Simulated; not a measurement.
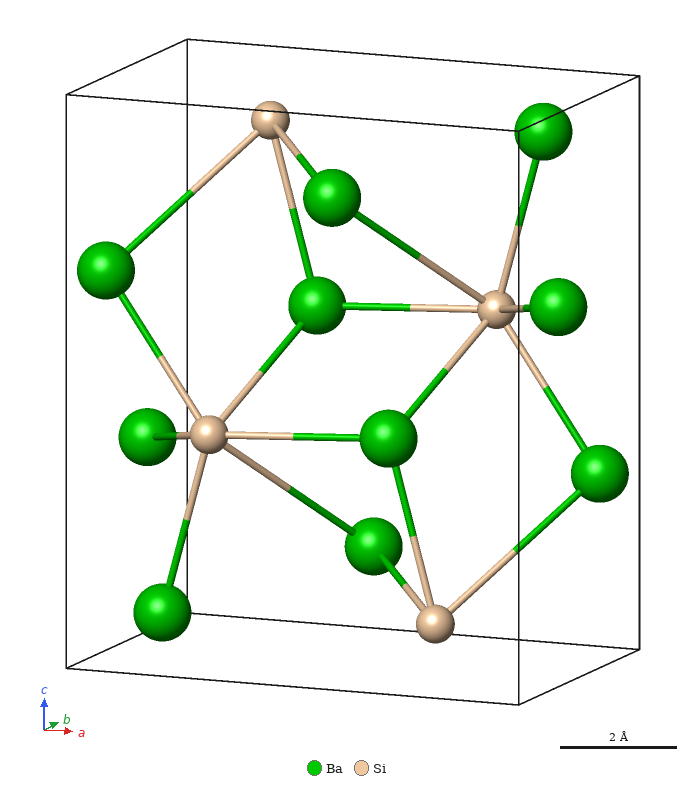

The figure gives a ball-and-stick picture of the atoms, viewed slightly off an axis. The parallelepiped is the conventional unit cell.

What is the chemical formula?

Ba2Si. The cell holds 8 Ba, 4 Si, counting shared atoms by their share.

What are the crystal system and the lattice centring?

Primitive orthorhombic.

What space-group symmetry does the structure have?

Pnma (No. 62), with Ba on 4c, Ba on 4c and Si on 4c.

What is the topology of the bonding, in broad terms?

The bonds build a three-dimensional framework.

The cell started as a structure listed in the Materials Project. Earlier steps of the study may have refined or changed the cell and positions. It was set up as input for a calculation with the program.

The run behind this (12 atoms in its input) was stopped at its time limit after 6 min of wall time on one thread (processor not recorded). The program was a development build.
